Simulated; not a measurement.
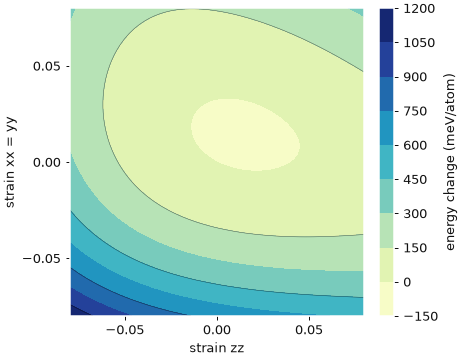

The picture above shows the map of the energy change over strain zz and strain xx = yy.

Method: biaxial strain in the xy plane and strain along z of a crystal, fractional coordinates fixed, by plane-wave density functional theory with PAW datasets, free energies less that of the undisturbed cell, pressure positive in compression. Level: PBE, no spin polarisation.

For which of these solids was it computed?
A. CaF₂, Fm-3m (No. 225), 13.6 Å³/atom
B. TaN, Fm-3m (No. 225), 10.3 Å³/atom
C. SiC, P6_3mc (No. 186), 10.5 Å³/atom

Answer. B, TaN: energy change from 0 meV/atom to 1165 meV/atom. The others give: CaF₂, energy change from 0 meV/atom to 323 meV/atom; SiC, energy change from 0 meV/atom to 511 meV/atom.

For CaF₂, limits of the calculation: reference crystal is not relaxed.

For TaN, limits of the calculation: reference crystal is not relaxed.

Cost: 75 of the runs behind this (PBE single point; inputs of 2 to 8 atoms) took 0.56 to 6.6 s of wall time each (median 2.4 s), on 1 to 2 threads of various Arm Neoverse and Intel Xeon processors. The hosts were shared, and the program was a development build.
